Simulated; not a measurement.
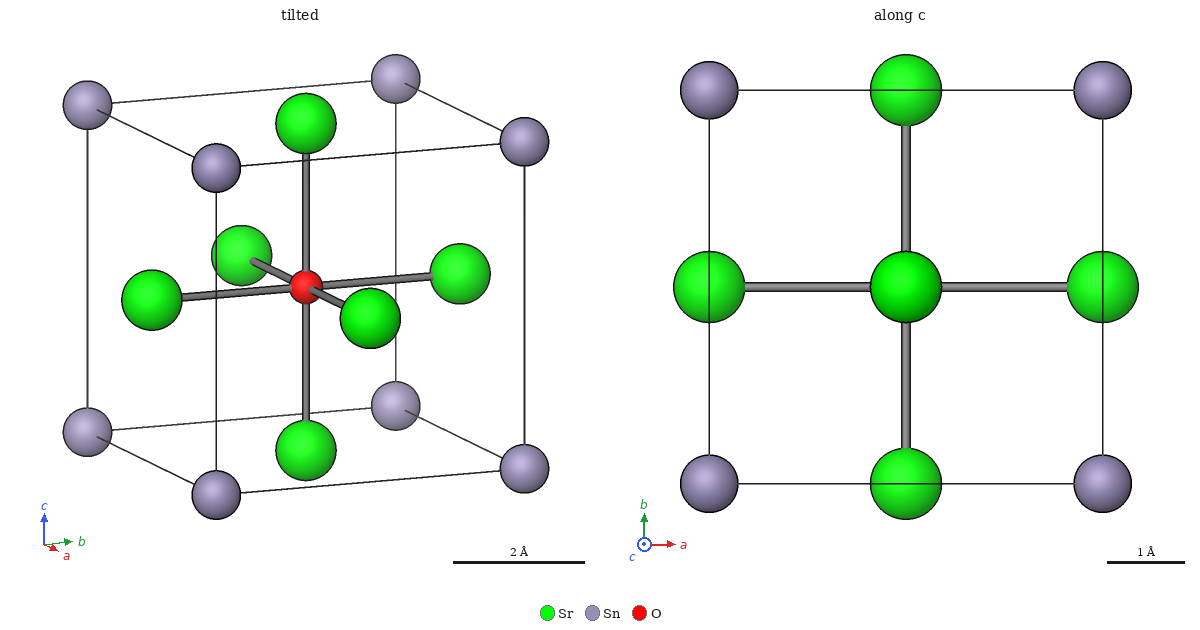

A ball-and-stick rendering, viewed slightly off an axis and along the c axis. The conventional unit cell is outlined; an atom on or near a face, edge or corner is repeated at each equivalent position.

Sr3SnO, space group Pm-3m (No. 221), a = 5.12 Å, b = 5.12 Å, c = 5.12 Å, α = 90.00°, β = 90.00°, γ = 90.00°.

Setup: unnamed code, DFT PBEsol, scalar-relativistic, plane waves, PAW; E_cut = 420 eV, a 10×10×10 k-point grid, Gaussian smearing of 0.15 eV, no spin polarisation.

> Is the electronic structure metallic or gapped?

No gap: in this calculation bands cross the Fermi level.

> Would the cell expand or shrink if it could?

The computed pressure is -0.8 GPa (stretched: it would shrink).

Origin of the cell: a structure as deposited in the Crystallography Open Database. Earlier steps of the study may have refined or changed the cell and positions. An electronic-structure calculation with the program was run on it.

Time and hardware: the PBEsol single point behind this (5 atoms in its input) took 11 s (wall time) on one thread (processor not recorded). The program was a development build.
